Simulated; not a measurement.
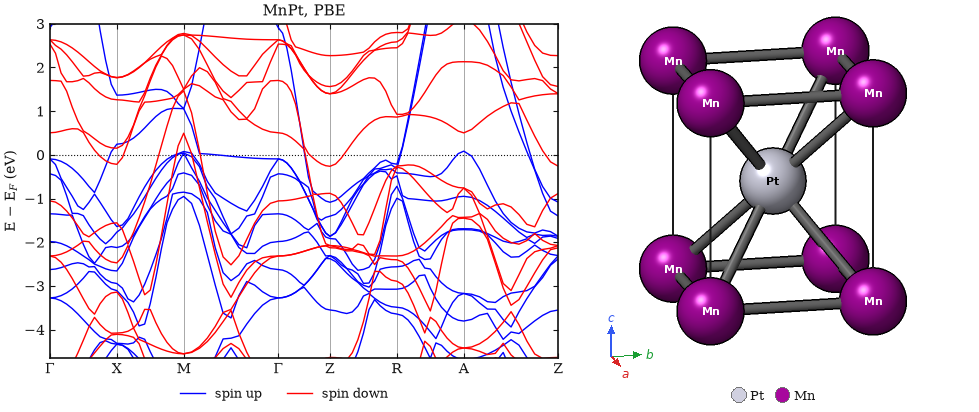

Describe the figure.

Band structure of MnPt, space group P4/mmm (No. 123), 2 atoms in the cell (a = 2.830 Å, c = 3.660 Å (tetragonal axes)), beside the structure. PBE, all-electron LAPW, collinear spin, ferromagnetic start, no spin-orbit coupling, 9×9×7 k mesh, Fermi-Dirac smearing of 0.05 eV. Energies are counted from the Fermi level. The path runs straight from each named point to the next.

A metal: bands cross the Fermi level along this path. Bands cross the Fermi level on every line of the path. At R the nearest levels lie 0.21 eV below and 0.86 eV above the Fermi level.

The run ends ferromagnetic, with 4.16 μB a cell. Spin-orbit coupling is left out, which matters for Pt. The magnetic state is the one that this start led to; another may lie lower. The cell is at 4 GPa in this functional. Bands are joined in order of energy, so crossings between the computed points show as kinks or gaps.

The PBE band structure behind this (2 atoms in its input) took 43 s of wall time on 2 threads of Arm Neoverse V1, with a peak memory of 0.59 GiB. The host was shared, and the program was a development build.
